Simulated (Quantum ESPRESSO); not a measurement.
## A series of single points on TaRu

System: TaRu (Cmmm, 2 atoms in the cell).
Method: Kohn-Sham DFT of a periodic cell, PBEsol, GBRV 1.5 PBEsol, no spin polarisation (Quantum ESPRESSO 7.5).

The 7 runs differ only in the geometry, by an even scaling of the cell at fixed fractional positions. The structure derives from a Materials Project entry.

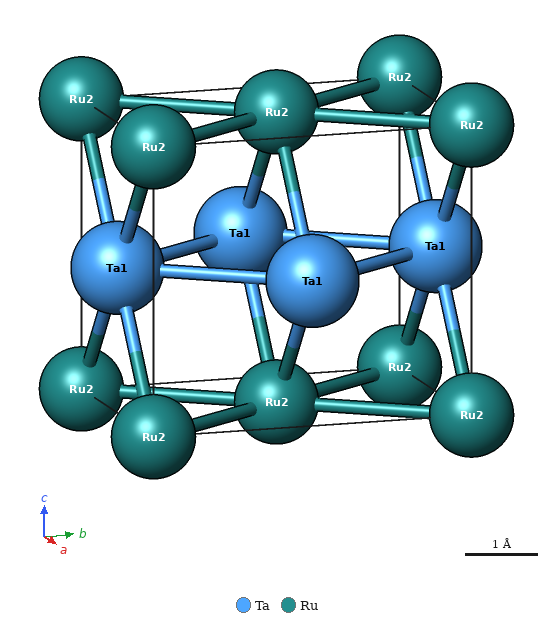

Figure 1. The structure of run 4 (ball-and-stick view of the cell 2 times as large as that of the calculation, set on its symmetry axes, seen slightly off an axis; atoms are numbered from 1 in the order of the input). An atom can appear more than once, as a periodic image.

**Input of run 4**
```
&CONTROL
  calculation = 'scf'
  prefix = 'pwscf'
  outdir = './tmp'
  pseudo_dir = './pseudo'
  tprnfor = .true.
  tstress = .true.
  disk_io = 'low'
/
&SYSTEM
  ibrav = 0
  celldm(1) = 8
  nat = 2
  ntyp = 2
  ecutwfc = 56
  ecutrho = 448
  nbnd = 22
  occupations = 'smearing'
  smearing = 'fd'
  degauss = 0.00367493
/
&ELECTRONS
  conv_thr = 4d-10
  electron_maxstep = 120
  mixing_beta = 0.5
/
ATOMIC_SPECIES
Ta   180.9479 ta_pbesol_v1.uspp.F.UPF
Ru   101.0700 ru_pbesol_v1.2.uspp.F.UPF
CELL_PARAMETERS alat
  0.3907296945898  -0.5531259074829   0.0000000000000
  0.3907296945898   0.5531259074829   0.0000000000000
  0.0000000000000   0.0000000000000   0.9832299356054
ATOMIC_POSITIONS crystal
Ta     0.5000000000    0.5000000000    0.5000000000
Ru     0.0000000000    0.0000000000    0.0000000000
K_POINTS automatic
10 10 7 0 0 0
```

**File pp_density.in of run 4**
```
&INPUTPP
  prefix = 'pwscf'
  outdir = './tmp'
  filplot = 'density.dat'
  plot_num = 0
/
&PLOT
  nfile = 1
  filepp(1) = 'density.dat'
  iflag = 3
  output_format = 6
  fileout = 'density.cube'
/
```

**File pp_potential.in of run 4**
```
&INPUTPP
  prefix = 'pwscf'
  outdir = './tmp'
  filplot = 'potential.dat'
  plot_num = 11
/
&PLOT
  nfile = 1
  filepp(1) = 'potential.dat'
  iflag = 3
  output_format = 6
  fileout = 'potential.cube'
/
```

Command:
```bash
OMP_NUM_THREADS=1 mpirun -n 2 pw.x -nk 2 -in pw.in > pw.out
OMP_NUM_THREADS=1 mpirun -n 1 pp.x -in pp_density.in > pp_density.out
OMP_NUM_THREADS=1 mpirun -n 1 pp.x -in pp_potential.in > pp_potential.out
```

Lattice vectors (Å) and fractional positions of run 4:
```
   1.654122   -2.341613    0.000000
   1.654122    2.341613    0.000000
   0.000000    0.000000    4.162423
Ta  0.500000  0.500000  0.500000
Ru  0.000000  0.000000  0.000000
```

Run 6 has the same physical settings and fractional positions; its lattice vectors (Å) are:
```
   1.675889   -2.372427    0.000000
   1.675889    2.372427    0.000000
   0.000000    0.000000    4.217198
```

**Results, with one run withheld**

| run | volume per atom (Å³) | free energy per atom, from the lowest run given (meV) | pressure (GPa) |
| --- | --- | --- | --- |
| 1 | 15.155 | 7.98 | 6.93 |
| 2 | 15.477 | 0.00 | 1.02 |
| 3 | 15.800 | 3.29 | −4.28 |
| 4 | 16.122 | 16.66 | −9.01 |
| 5 | 16.445 | 39.05 | −13.25 |
| 6 | 16.767 | ? | ? |
| 7 | 17.090 | 107.18 | −20.42 |

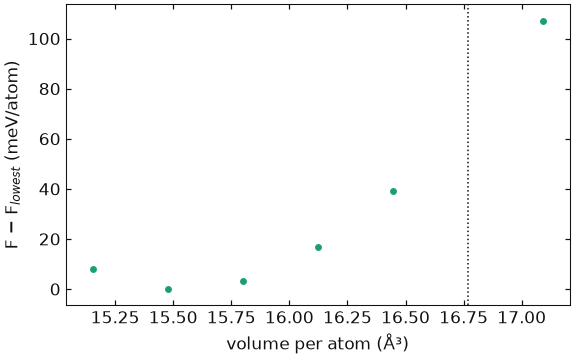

Figure 2. Free energy per atom of the runs given; the dotted line marks run 6.

What should run 6 give?

A cubic polynomial in V^(−2/3) (the Birch–Murnaghan form), fitted to the 6 runs given, misses them by at most 0.02 meV per atom. With x = V^(−2/3) − 0.15753 Å⁻², it reads F = 10.201 − 6790.2 x + 1.1036e+06 x² + 1.3886e+06 x³ (meV per atom). At run 6 it gives 69.46 meV per atom, and the run itself gives 69.51. The slope of the fit gives a pressure −dF/dV of −16.98 GPa there, and the run prints −17.04 GPa. The two needn't agree exactly: the fit is approximate, and the printed stress is taken on a finite basis. The fit has its minimum at 15.539 Å³ per atom, where V d²F/dV² gives 264 GPa. Cell shape and fractional positions are held, so this is the stiffness under even scaling; the relaxed bulk modulus wasn't computed.

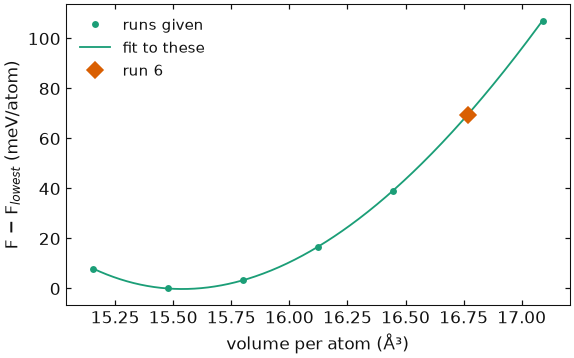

Figure 3. The fit and the withheld run.

**Some lines of the output (run 6)**
```
[...]
     total energy              =    -335.81781011 Ry
     total energy              =    -335.67505715 Ry
     total energy              =    -335.92460433 Ry
     total energy              =    -336.00700377 Ry
     total energy              =    -336.00751559 Ry
     total energy              =    -336.00752636 Ry
     total energy              =    -336.00752782 Ry
     total energy              =    -336.00752792 Ry
     total energy              =    -336.00752793 Ry
     the Fermi energy is    19.5404 ev
!    total energy              =    -336.00752793 Ry
     The total energy is F=E-TS. E is the sum of the following terms:
     Computing stress (Cartesian axis) and pressure
          total   stress  (Ry/bohr**3)                   (kbar)     P=     -170.41
```

Notes on the run: negative rho. Spin–orbit coupling is left out, which matters for Ta.

Time and hardware: 7 timed runs behind this (PBEsol single point; inputs of 2 atoms) took 24 to 33 s of wall time each (median 26 s), on 2 MPI ranks of Arm Neoverse V2. The hosts were shared, so the times are rough.
